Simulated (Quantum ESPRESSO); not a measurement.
# Electronic-structure run of LaGe3Rh (part 2 of 4)

Continued. System: LaGe3Rh (I4mm, 5 atoms in the cell). Method: Kohn-Sham DFT of a periodic cell, PBEsol, GBRV 1.5 PBEsol, no spin polarisation (Quantum ESPRESSO 7.5); cutoff 612.26 eV, 9×9×9 k-mesh, fermi-dirac of 0.05 eV. The structure derives from a Materials Project entry.

Geometry of the input (Å; fractional positions):
```
-2.2161  2.2161  5.0507
2.2161  -2.2161  5.0507
2.2161  2.2161  -5.0507
La 0.5787  0.5787  0.0000
Rh 0.2389  0.2389  0.0000
Ge 0.0004  0.0004  -0.0000
Ge 0.8419  0.3419  0.5000
Ge 0.3419  0.8419  0.5000
```

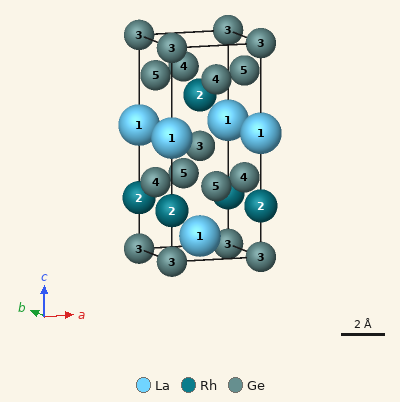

*The structure as given in the input (spheres-only view of the cell 2 times as large as that of the calculation, set on its symmetry axes, seen slightly off an axis; atoms are numbered from 1 in the order of the input).*

The program's output, continued:
```
   -33.0327 -33.0327 -33.0146 -19.4018 -11.1660 -11.1594 -11.1416 -11.1387
   -11.1290 -11.0789 -11.0667 -11.0659 -11.0632 -11.0578 -11.0048 -10.9817
   -10.9771 -10.9579 -10.9569  -3.1854  -3.0702  -3.0557   1.7666   5.9363
     6.1772   8.5680   8.9479  10.2160  10.6583  10.7328  10.8744  12.0180
    12.1196  12.4927  13.0930  14.8514  14.9062  15.5008  15.5077  15.5341
    15.7071  15.7369  15.8409  16.2535  16.8827

          k = 0.2980 0.2980 0.0000 (  3403 PWs)   bands (ev):

   -33.0332 -33.0331 -33.0144 -19.3958 -11.1644 -11.1436 -11.1426 -11.1350
   -11.1328 -11.0832 -11.0766 -11.0715 -11.0631 -11.0544 -11.0035 -10.9807
   -10.9800 -10.9602 -10.9567  -3.1853  -3.1347  -3.1157   2.3393   5.3134
     6.0350   8.4372   9.2669  10.0240  10.3148  10.7726  11.2912  11.5916
    11.9345  12.3911  13.4273  14.8986  15.3526  15.4371  15.5059  15.5395
    15.7078  15.7782  15.7998  16.2129  16.7489

          k = 0.4470 0.4470 0.0000 (  3418 PWs)   bands (ev):

   -33.0337 -33.0337 -33.0142 -19.3892 -11.1605 -11.1487 -11.1376 -11.1298
   -11.1267 -11.1025 -11.0861 -11.0624 -11.0608 -11.0517 -11.0026 -10.9835
   -10.9753 -10.9638 -10.9583  -3.2284  -3.1832  -3.1395   3.1250   4.8107
     5.6067   8.4160   9.4081   9.6791  10.0862  10.6806  11.3019  11.5535
    11.5838  11.9507  14.8587  14.8613  15.3681  15.4764  15.5546  15.6424
    15.6692  15.8633  16.0397  16.3282  17.0560

          k = 0.5960 0.5960 0.0000 (  3426 PWs)   bands (ev):

   -33.0340 -33.0340 -33.0140 -19.3851 -11.1563 -11.1550 -11.1377 -11.1300
   -11.1173 -11.1146 -11.0917 -11.0616 -11.0511 -11.0504 -11.0023 -10.9850
   -10.9687 -10.9666 -10.9623  -3.2530  -3.2269  -3.1341   3.9302   4.5455
     4.9942   8.3469   8.9434  10.1470  10.4094  10.6655  10.7765  11.0087
    11.5747  11.8115  15.2305  15.2822  15.3486  15.5372  15.5860  15.6024
    15.6731  16.0801  16.6096  16.7745  17.0151

          k = 0.1490-0.0000 0.0654 (  3396 PWs)   bands (ev):

   -33.0327 -33.0325 -33.0147 -19.4030 -11.1657 -11.1628 -11.1415 -11.1403
   -11.1277 -11.0800 -11.0641 -11.0636 -11.0623 -11.0591 -11.0051 -10.9818
   -10.9762 -10.9577 -10.9570  -3.1924  -3.0677  -3.0283   1.6801   6.0039
     6.2303   8.7530   8.8263  10.0482  10.5841  10.7353  10.9770  11.9553
    11.9725  12.9456  13.2913  14.5105  14.9234  15.5063  15.5082  15.5506
    15.7011  15.7229  15.8828  16.1695  16.7719

          k = 0.2980 0.1490 0.0654 (  3397 PWs)   bands (ev):

   -33.0332 -33.0327 -33.0145 -19.3987 -11.1646 -11.1512 -11.1413 -11.1355
   -11.1326 -11.0758 -11.0748 -11.0708 -11.0640 -11.0565 -11.0040 -10.9812
   -10.9790 -10.9594 -10.9563  -3.1901  -3.1413  -3.0503   2.0799   5.4326
     6.2406   8.5773   9.0845  10.1392  10.4831  10.8625  11.1735  11.6646
    12.0802  12.4837  12.9466  14.9269  15.1295  15.4621  15.5039  15.5642
    15.7074  15.7667  15.7975  16.3241  16.5390

          k = 0.4470 0.2980 0.0654 (  3412 PWs)   bands (ev):

   -33.0337 -33.0331 -33.0143 -19.3924 -11.1616 -11.1454 -11.1376 -11.1333
   -11.1303 -11.0946 -11.0811 -11.0665 -11.0633 -11.0535 -11.0029 -10.9822
   -10.9778 -10.9629 -10.9567  -3.2360  -3.1559  -3.1096   2.7642   4.8627
     5.9817   8.5510   9.3998   9.7177  10.1375  10.7328  11.2758  11.5680
    11.7154  12.3373  14.0101  14.8628  15.3583  15.4637  15.5339  15.6196
    15.6838  15.7666  15.9157  16.3115  16.7278

          k = 0.5960 0.4470 0.0654 (  3414 PWs)   bands (ev):

   -33.0340 -33.0337 -33.0141 -19.3871 -11.1571 -11.1530 -11.1379 -11.1292
   -11.1195 -11.1111 -11.0888 -11.0622 -11.0557 -11.0517 -11.0023 -10.9843
   -10.9723 -10.9661 -10.9591  -3.2610  -3.1885  -3.1383   3.5487   4.5288
     5.4204   8.4555   9.1718   9.7978  10.2670  10.6817  10.8539  11.4633
    11.5721  11.9514  15.0077  15.1909  15.3328  15.4476  15.5672  15.6179
    15.6745  15.8939  16.2755  16.5882  16.8567

          k = 0.7451 0.5960 0.0654 (  3417 PWs)   bands (ev):

   -33.0340 -33.0340 -33.0140 -19.3850 -11.1567 -11.1546 -11.1377 -11.1300
   -11.1174 -11.1144 -11.0916 -11.0616 -11.0516 -11.0498 -11.0023 -10.9851
   -10.9699 -10.9645 -10.9631  -3.2486  -3.2317  -3.1375   3.9646   4.6712
     4.8280   8.3530   8.9835  10.1568  10.3801  10.5716  10.8287  10.9837
    11.5486  11.9163  15.0967  15.2905  15.3632  15.5567  15.5693  15.6016
    15.6803  16.0302  16.6914  16.8586  16.9484

          k = 0.2980-0.0000 0.1308 (  3402 PWs)   bands (ev):

   -33.0332 -33.0325 -33.0146 -19.3998 -11.1639 -11.1545 -11.1407 -11.1370
   -11.1317 -11.0767 -11.0718 -11.0672 -11.0659 -11.0579 -11.0042 -10.9816
   -10.9782 -10.9593 -10.9562  -3.2041  -3.1452  -3.0192   2.0296   5.4109
     6.3026   8.8443   8.9434   9.9733  10.5619  10.9324  11.1998  11.7712
    11.9266  12.5629  13.0416  14.8482  14.9713  15.4770  15.5138  15.5915
    15.6969  15.7636  15.7992  16.1919  16.6920

          k = 0.4470 0.1490 0.1308 (  3404 PWs)   bands (ev):

   -33.0337 -33.0327 -33.0144 -19.3951 -11.1608 -11.1440 -11.1383 -11.1359
   -11.1323 -11.0885 -11.0753 -11.0707 -11.0656 -11.0560 -11.0031 -10.9809
   -10.9791 -10.9628 -10.9556  -3.2571  -3.1660  -3.0383   2.5553   4.7794
     6.3366   8.8177   9.1782   9.8925  10.2434  10.8533  11.0837  11.6196
    11.9231  12.5843  13.2137  14.9409  15.3359  15.4059  15.5590  15.5858
    15.6761  15.7507  15.8937  16.3790  16.4290

          k = 0.5960 0.2980 0.1308 (  3408 PWs)   bands (ev):

   -33.0340 -33.0331 -33.0142 -19.3901 -11.1565 -11.1506 -11.1387 -11.1291
   -11.1211 -11.1075 -11.0837 -11.0638 -11.0618 -11.0542 -11.0024 -10.9829
   -10.9750 -10.9664 -10.9565  -3.2879  -3.1609  -3.1004   3.2387   4.3730
     5.9531   8.7762   9.2930   9.6023  10.1258  10.6995  10.8740  11.4769
    11.9209  12.3479  14.3165  14.9614  15.2796  15.4793  15.5052  15.6533
    15.6572  15.7530  16.0041  16.3326  16.6987

          k = 0.7451 0.4470 0.1308 (  3426 PWs)   bands (ev):

   -33.0340 -33.0337 -33.0141 -19.3870 -11.1575 -11.1526 -11.1380 -11.1294
   -11.1196 -11.1111 -11.0886 -11.0622 -11.0556 -11.0514 -11.0024 -10.9845
   -10.9732 -10.9650 -10.9592  -3.2591  -3.1931  -3.1453   3.6276   4.5758
     5.2848   8.4774   9.2205   9.8141  10.1776  10.6287  10.8309  11.4000
    11.5835  12.2158  14.8036  15.2021  15.3123  15.4287  15.5587  15.6108
    15.6863  15.8781  16.2291  16.5063  16.8744

          k = 0.1490-0.1490 0.1308 (  3396 PWs)   bands (ev):

   -33.0327 -33.0327 -33.0146 -19.4017 -11.1661 -11.1593 -11.1416 -11.1387
   -11.1289 -11.0786 -11.0667 -11.0660 -11.0632 -11.0579 -11.0048 -10.9817
   -10.9773 -10.9578 -10.9568  -3.2008  -3.0694  -3.0569   1.8343   5.9282
     6.0528   8.6413   8.9781  10.0223  10.6474  10.7923  11.1373  11.8365
    11.9147  12.9340  13.2271  14.7499  14.8850  15.4733  15.4750  15.5592
    15.7055  15.7196  15.8398  16.1997  16.7334

          k = 0.4470-0.0000 0.1961 (  3403 PWs)   bands (ev):

   -33.0337 -33.0325 -33.0144 -19.3961 -11.1599 -11.1445 -11.1377 -11.1366
   -11.1337 -11.0860 -11.0728 -11.0702 -11.0685 -11.0573 -11.0031 -10.9808
   -10.9792 -10.9627 -10.9553  -3.2693  -3.1743  -3.0089   2.5225   4.7325
     6.4217   8.9892   9.1529   9.8073  10.2723  10.8536  11.1419  11.6712
    11.9711  12.5592  13.2499  14.8381  15.3786  15.3811  15.5088  15.6110
    15.6453  15.7621  15.8788  16.2122  16.2537

          k = 0.5960 0.1490 0.1961 (  3406 PWs)   bands (ev):

   -33.0341 -33.0327 -33.0143 -19.3927 -11.1549 -11.1475 -11.1401 -11.1306
   -11.1218 -11.1044 -11.0777 -11.0671 -11.0665 -11.0567 -11.0025 -10.9816
   -10.9764 -10.9668 -10.9551  -3.3140  -3.1702  -3.0308   3.0555   4.2235
     6.3819   9.0201   9.2099   9.8178   9.9830  10.6482  10.9512  11.4888
    12.2014  12.6325  13.6474  14.8138  15.2480  15.4239  15.5538  15.5855
    15.6596  15.7170  15.8787  16.0855  16.4252

          k = 0.7451 0.2980 0.1961 (  3413 PWs)   bands (ev):

   -33.0340 -33.0331 -33.0142 -19.3900 -11.1568 -11.1503 -11.1387 -11.1292
   -11.1210 -11.1075 -11.0835 -11.0638 -11.0615 -11.0543 -11.0025 -10.9832
   -10.9756 -10.9658 -10.9564  -3.2891  -3.1695  -3.1016   3.3201   4.3715
     5.8657   8.7894   9.2825   9.6446  10.0084  10.6628  10.9013  11.4122
    12.0206  12.6497  14.2529  14.7284  15.3287  15.4342  15.5066  15.6438
    15.6623  15.7503  15.9495  16.2648  16.7610

          k = 0.8941 0.4470 0.1961 (  3411 PWs)   bands (ev):

   -33.0337 -33.0337 -33.0142 -19.3889 -11.1608 -11.1484 -11.1376 -11.1301
   -11.1267 -11.1026 -11.0857 -11.0624 -11.0602 -11.0514 -11.0027 -10.9841
   -10.9763 -10.9625 -10.9583  -3.2242  -3.1977  -3.1538   3.2860   4.9873
     5.2469   8.4994   9.3903   9.7176   9.9473  10.7459  10.9150  11.5174
    11.7472  12.5656  14.4999  14.9900  15.2189  15.3780  15.5682  15.5824
    15.6866  15.8417  15.9806  16.2836  16.7525

          k = 0.1490-0.2980 0.1961 (  3407 PWs)   bands (ev):

   -33.0332 -33.0327 -33.0145 -19.3985 -11.1648 -11.1512 -11.1414 -11.1356
   -11.1324 -11.0755 -11.0747 -11.0708 -11.0641 -11.0566 -11.0041 -10.9813
   -10.9792 -10.9592 -10.9562  -3.2133  -3.1398  -3.0515   2.1876   5.4154
     6.0809   8.6985   9.1313   9.8443  10.4297  10.9973  11.2982  11.5254
    12.0747  12.8339  13.2448  14.7741  15.1496  15.3802  15.5003  15.5777
    15.6789  15.7470  15.8064  16.1984  16.5269

          k = 0.5960-0.0000 0.2615 (  3397 PWs)   bands (ev):

   -33.0341 -33.0325 -33.0144 -19.3937 -11.1542 -11.1445 -11.1421 -11.1318
   -11.1219 -11.1032 -11.0732 -11.0702 -11.0686 -11.0578 -11.0025 -10.9811
   -10.9768 -10.9669 -10.9548  -3.3253  -3.1763  -3.0021   3.0116   4.1643
     6.5265   8.9399   9.4411   9.8598   9.9121  10.5477  11.0633  11.4882
    12.2250  12.8264  13.5736  14.7421  15.1878  15.2694  15.4989  15.6063
    15.6300  15.7392  15.8311  15.9808  16.2250

          k = 0.7451 0.1490 0.2615 (  3406 PWs)   bands (ev):

   -33.0341 -33.0327 -33.0143 -19.3926 -11.1551 -11.1473 -11.1401 -11.1306
   -11.1217 -11.1045 -11.0776 -11.0670 -11.0664 -11.0568 -11.0025 -10.9817
   -10.9767 -10.9665 -10.9551  -3.3156  -3.1754  -3.0313   3.1057   4.2179
     6.3278   8.9717   9.3271   9.7468   9.9045  10.6029  11.0469  11.4286
    12.2341  12.9282  13.7197  14.5797  15.2987  15.3629  15.5411  15.5662
    15.6518  15.7134  15.8712  16.0293  16.3732

          k = 0.8941 0.2980 0.2615 (  3412 PWs)   bands (ev):

   -33.0337 -33.0331 -33.0143 -19.3921 -11.1619 -11.1453 -11.1375 -11.1332
   -11.1304 -11.0946 -11.0808 -11.0657 -11.0633 -11.0535 -11.0030 -10.9827
   -10.9784 -10.9621 -10.9565  -3.2444  -3.1736  -3.1121   2.9298   4.8959
     5.7507   8.6717   9.3386   9.6152  10.0212  10.8055  11.0455  11.4943
    12.1126  12.9061  14.0407  14.5370  15.1849  15.4642  15.5150  15.6022
    15.6564  15.7713  15.8572  16.1818  16.7190

          k = 0.1490-0.4470 0.2615 (  3410 PWs)   bands (ev):

   -33.0337 -33.0327 -33.0144 -19.3949 -11.1609 -11.1440 -11.1382 -11.1358
   -11.1324 -11.0885 -11.0752 -11.0702 -11.0656 -11.0562 -11.0031 -10.9811
   -10.9794 -10.9624 -10.9555  -3.2646  -3.1764  -3.0395   2.6586   4.7752
     6.2008   8.9009   9.2136   9.7081  10.1348  10.8043  11.2374  11.4704
    12.1712  12.8624  13.4977  14.6867  15.2404  15.3999  15.5436  15.5800
    15.6458  15.7465  15.8556  16.1731  16.3639

          k = 0.2980-0.2980 0.2615 (  3413 PWs)   bands (ev):

   -33.0332 -33.0331 -33.0144 -19.3955 -11.1646 -11.1436 -11.1427 -11.1348
   -11.1329 -11.0833 -11.0763 -11.0707 -11.0632 -11.0545 -11.0036 -10.9812
   -10.9803 -10.9597 -10.9565  -3.2167  -3.1311  -3.1217   2.5110   5.3633
     5.7444   8.6268   9.3244   9.5906  10.2391  11.0117  11.1081  11.5446
    12.2519  12.9798  13.5004  14.7068  15.1822  15.4646  15.4964  15.5500
    15.6377  15.7608  15.8056  16.1830  16.5101

          k = 0.2980 0.2980 0.1308 (  3402 PWs)   bands (ev):

   -33.0332 -33.0331 -33.0144 -19.3957 -11.1645 -11.1436 -11.1426 -11.1349
   -11.1328 -11.0832 -11.0765 -11.0713 -11.0631 -11.0545 -11.0035 -10.9809
   -10.9801 -10.9600 -10.9566  -3.1958  -3.1322  -3.1174   2.3870   5.3275
     5.9453   8.4989   9.2797   9.8485  10.3339  10.9885  11.2039  11.4216
    12.0353  12.5770  13.4466  14.8891  15.3480  15.4115  15.5011  15.5484
    15.6793  15.7912  15.7930  16.3396  16.5179

          k = 0.4470 0.4470 0.1308 (  3419 PWs)   bands (ev):

   -33.0337 -33.0337 -33.0142 -19.3892 -11.1605 -11.1486 -11.1376 -11.1298
   -11.1267 -11.1025 -11.0861 -11.0624 -11.0607 -11.0516 -11.0026 -10.9836
   -10.9754 -10.9636 -10.9583  -3.2289  -3.1855  -3.1406   3.1514   4.8374
     5.5405   8.4219   9.3816   9.6792  10.1333  10.7719  11.1799  11.4532
    11.6348  12.0801  14.8622  14.8740  15.3485  15.4183  15.5564  15.6117
    15.6702  15.8538  16.0320  16.3105  16.7752

          k = 0.5960 0.5960 0.1308 (  3428 PWs)   bands (ev):

   -33.0340 -33.0340 -33.0140 -19.3851 -11.1564 -11.1550 -11.1377 -11.1300
   -11.1173 -11.1146 -11.0917 -11.0616 -11.0512 -11.0503 -11.0023 -10.9850
   -10.9688 -10.9663 -10.9625  -3.2506  -3.2296  -3.1344   3.9411   4.5776
     4.9519   8.1720   9.1349  10.1435  10.4299  10.7330  10.7558  11.0478
    11.5100  11.8347  15.0531  15.2752  15.3191  15.5400  15.5813  15.6023
    15.6851  15.9968  16.5463  16.7196  16.9855

          k =-0.0000-0.0000 0.1308 (  3397 PWs)   bands (ev):

   -33.0325 -33.0325 -33.0147 -19.4041 -11.1662 -11.1657 -11.1417 -11.1417
   -11.1262 -11.0809 -11.0626 -11.0626 -11.0600 -11.0591 -11.0055 -10.9816
   -10.9754 -10.9573 -10.9573  -3.2079  -3.0329  -3.0329   1.6293   6.0397
     6.2576   8.8342   8.8342   9.8787  10.4156  10.7989  11.2618  11.7703
    11.7703  13.7353  13.7353  14.3078  14.5921  15.4792  15.5183  15.5183
    15.6922  15.6945  16.0926  16.0926  16.1517

          k = 0.4470 0.2980 0.1961 (  3409 PWs)   bands (ev):

   -33.0337 -33.0331 -33.0143 -19.3923 -11.1617 -11.1453 -11.1375 -11.1333
   -11.1303 -11.0946 -11.0810 -11.0662 -11.0633 -11.0535 -11.0029 -10.9824
   -10.9781 -10.9626 -10.9566  -3.2410  -3.1615  -3.1103   2.8294   4.8779
     5.8775   8.6136   9.3598   9.6331  10.1558  10.9257  11.0572  11.4419
    11.8981  12.5525  14.0384  14.8111  15.2899  15.4706  15.5081  15.6100
    15.6511  15.7775  15.8958  16.3781  16.5101

          k = 0.5960 0.4470 0.1961 (  3423 PWs)   bands (ev):

   -33.0340 -33.0337 -33.0141 -19.3870 -11.1572 -11.1529 -11.1379 -11.1293
   -11.1195 -11.1111 -11.0887 -11.0622 -11.0557 -11.0516 -11.0024 -10.9844
   -10.9725 -10.9658 -10.9592  -3.2612  -3.1903  -3.1390   3.5755   4.5513
     5.3616   8.3424   9.2812   9.8356  10.2698  10.7666  10.8826  11.3217
    11.5355  12.1171  14.8516  15.1117  15.2881  15.4413  15.5655  15.6099
    15.6863  15.8693  16.2405  16.4597  16.7088

          k = 0.7451 0.5960 0.1961 (  3429 PWs)   bands (ev):

   -33.0340 -33.0340 -33.0140 -19.3850 -11.1566 -11.1547 -11.1377 -11.1300
   -11.1174 -11.1144 -11.0916 -11.0616 -11.0515 -11.0499 -11.0023 -10.9851
   -10.9696 -10.9650 -10.9630  -3.2437  -3.2370  -3.1364   3.9685   4.7392
     4.7605   8.0890   9.2656  10.1415  10.4257  10.6357  10.8354  11.1206
    11.3886  11.9415  14.8198  15.2822  15.3258  15.5483  15.5713  15.6037
    15.6943  15.9403  16.6540  16.7367  16.8811

          k = 0.0000-0.1490 0.1961 (  3399 PWs)   bands (ev):

   -33.0327 -33.0325 -33.0147 -19.4027 -11.1660 -11.1628 -11.1415 -11.1403
   -11.1276 -11.0794 -11.0641 -11.0637 -11.0623 -11.0594 -11.0052 -10.9817
   -10.9765 -10.9575 -10.9569  -3.2220  -3.0683  -3.0301   1.8172   5.8587
     6.1088   8.8514   8.9152   9.8244  10.7177  10.7278  11.2998  11.6774
    11.9253  13.3231  13.6887  14.5189  14.7084  15.4418  15.4902  15.5504
    15.6752  15.7046  15.8730  16.0839  16.5837

          k = 0.5960 0.2980 0.2615 (  3412 PWs)   bands (ev):

   -33.0340 -33.0331 -33.0142 -19.3900 -11.1566 -11.1505 -11.1387 -11.1291
   -11.1210 -11.1075 -11.0836 -11.0638 -11.0617 -11.0542 -11.0025 -10.9831
   -10.9752 -10.9661 -10.9564  -3.2903  -3.1630  -3.1010   3.2796   4.3714
     5.9047   8.7545   9.2569   9.6810  10.0607  10.7291  10.9446  11.3853
    11.8997  12.6041  14.2776  14.7245  15.3399  15.4409  15.5104  15.6457
    15.6622  15.7577  15.9844  16.2511  16.6683

          k = 0.7451 0.4470 0.2615 (  3431 PWs)   bands (ev):

   -33.0340 -33.0337 -33.0141 -19.3870 -11.1574 -11.1527 -11.1380 -11.1293
   -11.1196 -11.1111 -11.0887 -11.0622 -11.0556 -11.0515 -11.0024 -10.9845
   -10.9729 -10.9654 -10.9592  -3.2606  -3.1923  -3.1414   3.6082   4.5727
     5.3031   8.3238   9.3340   9.8550  10.2168  10.7513  10.8969  11.2875
    11.5192  12.2551  14.6630  15.1341  15.3051  15.4278  15.5651  15.6088
    15.6917  15.8591  16.2373  16.5365  16.5935

          k =-0.0000-0.2980 0.2615 (  3401 PWs)   bands (ev):

   -33.0332 -33.0325 -33.0146 -19.3995 -11.1642 -11.1544 -11.1407 -11.1371
   -11.1315 -11.0759 -11.0718 -11.0671 -11.0659 -11.0582 -11.0043 -10.9817
   -10.9785 -10.9590 -10.9561  -3.2341  -3.1464  -3.0212   2.1869   5.3601
     6.1002   8.9511   9.0796   9.6943  10.4985  10.8412  11.4258  11.5413
    12.0456  13.0189  13.6632  14.6073  15.0588  15.3410  15.4692  15.5953
    15.6418  15.7509  15.8015  16.0883  16.2824

          k = 0.1490-0.1490 0.2615 (  3406 PWs)   bands (ev):

   -33.0327 -33.0327 -33.0146 -19.4013 -11.1664 -11.1593 -11.1417 -11.1388
   -11.1288 -11.0777 -11.0666 -11.0660 -11.0633 -11.0582 -11.0049 -10.9816
   -10.9776 -10.9576 -10.9567  -3.2371  -3.0693  -3.0599   2.0136   5.7652
     5.9077   8.8154   9.0673   9.7128  10.5916  10.8955  11.1741  11.7809
    12.1305  13.4832  13.5520  14.5006  14.9157  15.3938  15.4063  15.5655
    15.6621  15.6910  15.8372  16.0364  16.4655

          k = 0.8941 0.4470 0.3269 (  3407 PWs)   bands (ev):

   -33.0337 -33.0337 -33.0142 -19.3891 -11.1606 -11.1485 -11.1376 -11.1299
   -11.1267 -11.1025 -11.0859 -11.0624 -11.0604 -11.0515 -11.0026 -10.9838
   -10.9758 -10.9631 -10.9583  -3.2284  -3.1912  -3.1451   3.2164   4.9063
     5.3909   8.4345   9.3790   9.6877  10.1391  10.9133  10.9663  11.3200
    11.7202  12.3582  14.6969  14.8999  15.2825  15.3639  15.5688  15.5790
    15.6798  15.8382  16.0133  16.4513  16.4690

          k = 0.0000-0.4470 0.3269 (  3416 PWs)   bands (ev):
```

Time and hardware: the PBEsol band structure behind this (5 atoms in its input) took 4.5 min of wall time on 2 MPI ranks of Arm Neoverse V2. The host was shared, so the time is rough.
